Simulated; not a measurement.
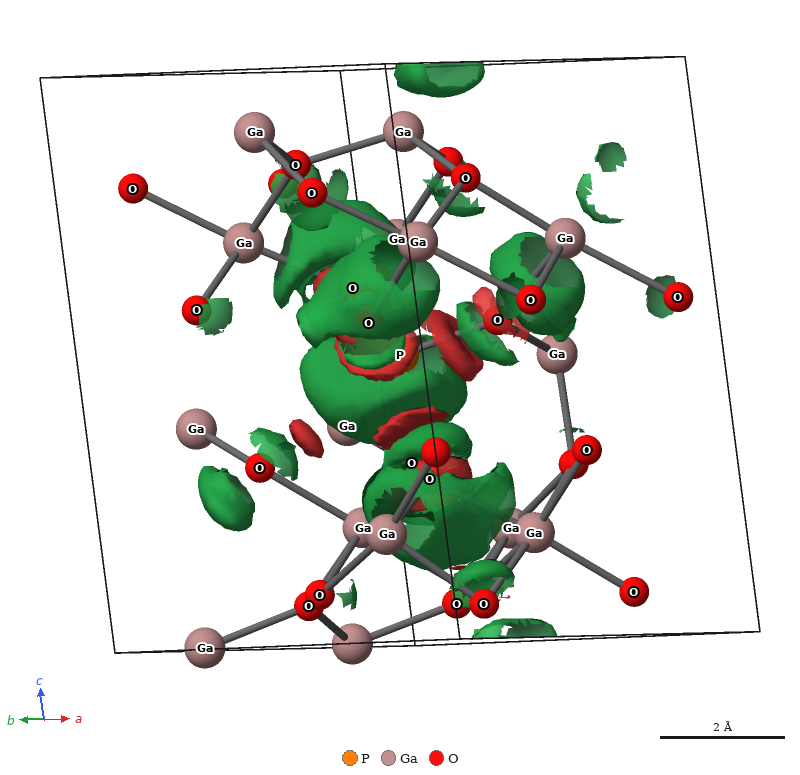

Figure 1: P on a gallium site in Ga2O3 (40-site supercell, charge +1 at the neutral defect's positions). Change of density from the neutral defect, for each electron removed, positive where density is lost: green surfaces at +0.006 and red ones at −0.006 1/Å³, in the supercell (defect at the centre) seen at an oblique angle (the regions close to the nuclei are left out). Cores are masked to 0.8 Å (P), 0.8 Å (Ga) and 0.6 Å (O).

Host space group C2/m; k mesh 2×2×1, Gaussian smearing of 0.05 eV; spin-polarised; the charge is compensated by a uniform background, with no correction for the cell's size. Periodic copies of the defect are only 6.1 Å apart, so its states may overlap. The defect started at one place with small seeded moments; other sites and spin states weren't tried.

Theory: DFT PBE, scalar-relativistic, plane waves, PAW.

In a PAW calculation such maps are meaningful between the atoms, not at the nuclei.

**Does the defect hold the charge?**

The map is the change of the whole density, so it holds the host's screening as well as the carrier: about 25 % of it stands above the even share that like atoms far from the site hold, and about 25 % lies on the four atoms within 1.7 Å of the site, out of 40. The largest shares are on the P atom at the site (10 %), one O atom 2.1 Å from the site (under 10 %) and one O atom 1.7 Å from the site (under 10 %). Shares are sums over atomic cells sized by the Bader volumes. The moment goes from 0.0 to 1.0 μB. The moment changes by about one μB, so the electron removed is of one spin; this alone doesn't say whether it belongs to the defect or to a host band.

Run times: 4 min (charged defect), 5.2 s (perfect supercell) and 4 min (neutral defect), on 4 threads of Intel(R) Xeon(R) Platinum 8175M CPU @ 2.50GHz (Skylake/Cascade Lake) (shared host).
